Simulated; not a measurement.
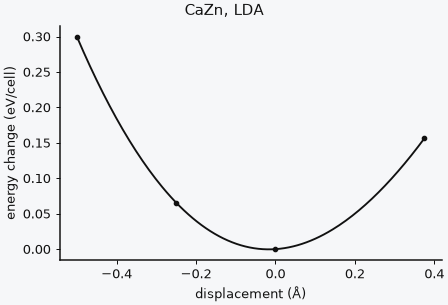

Energy change against displacement for CaZn, space group Pm-3m (No. 221).

The energy rises on both sides of the starting structure, which is therefore the lowest of these points. The energy change is 0.2998 eV/cell at displacement −0.500 Å and 0.1563 eV/cell at 0.375 Å; the lowest computed point is at displacement 0.000 Å (0.0000 eV/cell), and no other minimum shows.

Method: all atoms of one element of a crystal moved along a line, all else fixed, by plane-wave density functional theory with PAW datasets, free energies less that of the undisturbed cell; scalar-relativistic. Level: LDA, no spin polarisation.

- wave cutoff: 420 eV
- k mesh: 14×14×14
- occupations: Gaussian
- smearing width: 0.15 eV
- k shift: (0, 0, 0) (mesh steps)
- start: as given
- moved element: Zn
- direction: (−0.5774, −0.5774, −0.5774) (Cartesian unit vector)

Starting cell:
```xyz
2
Lattice="3.6487 0.0000 0.0000 0.0000 3.6487 0.0000 0.0000 0.0000 3.6487" Properties=species:S:1:pos:R:3 pbc="T T T"
Ca    0.0000    0.0000    0.0000
Zn    1.8243    1.8243    1.8243
```

Limits of the calculation: reference crystal is not relaxed.

Cost: 4 of the runs behind this (LDA single point; inputs of 2 atoms) took 2.1 to 8.3 s of wall time each, on one thread (processor not recorded). Launch command: `dft run input.yaml --threads 1 --pin off --max-ram 1228MiB --backend cpu --events-out ev --progress --plain --runs-dir out`. The program was a development build.
